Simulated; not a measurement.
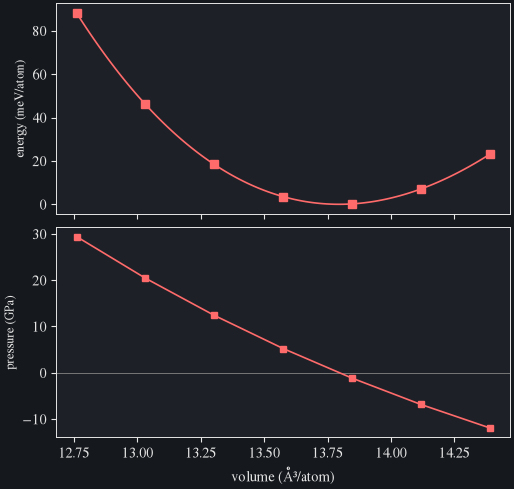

The plot gives the computed energy and pressure against volume for Ru, space group P6_3/mmc (No. 194).

The given structure:
```
Ru
1.0
     2.70580    0.00000    0.00000
    -1.35290    2.34329    0.00000
     0.00000    0.00000    4.28190
Ru
2
Direct
  0.66667 0.33333 0.75000
  0.33333 0.66667 0.25000
```

Method: plane-wave DFT, no spin polarisation; energies at scaled volumes of the given cell, shape and fractions fixed, counted from the fit's minimum, third-order Birch-Murnaghan fit. Level: PBE.

k mesh 11×11×6; occupations Fermi–Dirac; smearing width 0.05 eV; potentials SPMS NC; wave cutoff 653.1 eV; density cutoff 2612 eV.

Tabulate the plotted points.

```json
{"volume (Å³/atom)": "12.76", "energy (meV/atom)": "88.15", "pressure (GPa)": "29.42"}
{"volume (Å³/atom)": "13.03", "energy (meV/atom)": "46.06", "pressure (GPa)": "20.43"}
{"volume (Å³/atom)": "13.30", "energy (meV/atom)": "18.37", "pressure (GPa)": "12.40"}
{"volume (Å³/atom)": "13.57", "energy (meV/atom)": "3.55", "pressure (GPa)": "5.24"}
{"volume (Å³/atom)": "13.85", "energy (meV/atom)": "0.18", "pressure (GPa)": "-1.15"}
{"volume (Å³/atom)": "14.12", "energy (meV/atom)": "7.04", "pressure (GPa)": "-6.84"}
{"volume (Å³/atom)": "14.39", "energy (meV/atom)": "23.02", "pressure (GPa)": "-11.91"}
```

Caveats: the atomic fractions, and in a volume scan the shape, are frozen while scaling, which makes layered, chain and framework solids too stiff.

The PBE equation of state behind this (2 atoms in its input) took 11 s on 2 threads of Arm Neoverse V2. The host was shared, and the program was a development build.
